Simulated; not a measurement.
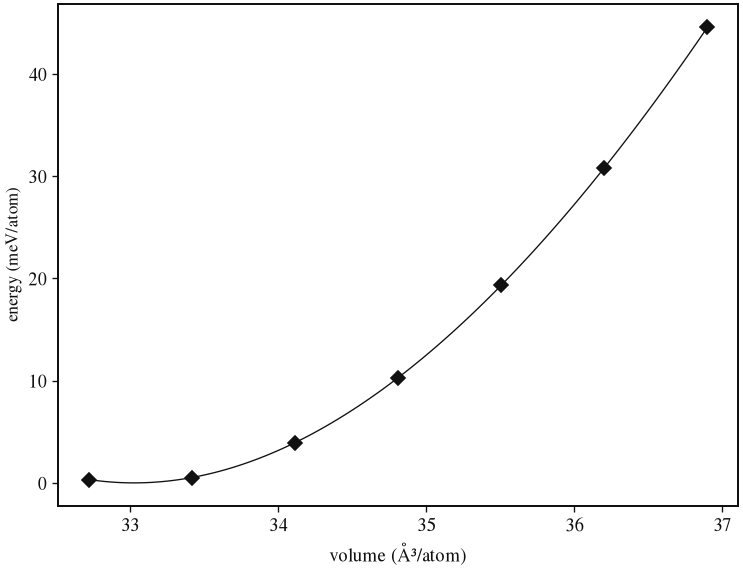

The plot gives the computed energy against volume for SnS, space group F-43m (No. 216).

Cell as given: a = 4.618 Å, b = 4.618 Å, c = 4.618 Å, α = 60.00°, β = 60.00°, γ = 60.00°; 2 atoms.

How it was computed, with an electronic-structure code: all-electron LAPW DFT, no spin polarisation; energies at scaled volumes of the given cell, shape and fractions fixed, counted from the fit's minimum, third-order Birch-Murnaghan fit. Level: PBEsol.

- k mesh: 7×7×7
- occupations: Fermi–Dirac
- smearing width: 0.05 eV
- potentials: all electron LAPW, scalar relativistic
- program settings: basis error eV/atom 0.001

Q: What equilibrium volume and bulk modulus follow from the curve?

A: A third-order Birch–Murnaghan fit gives V0 = 33.03 Å³/atom, B0 = 36.9 GPa and B′ = 3.3.

Timing: the PBEsol equation of state behind this (2 atoms in its input) needed 44 s (wall time) on one thread of AMD EPYC 7R43 (Zen 3). The host was shared, so the time is rough. The program was a development build.
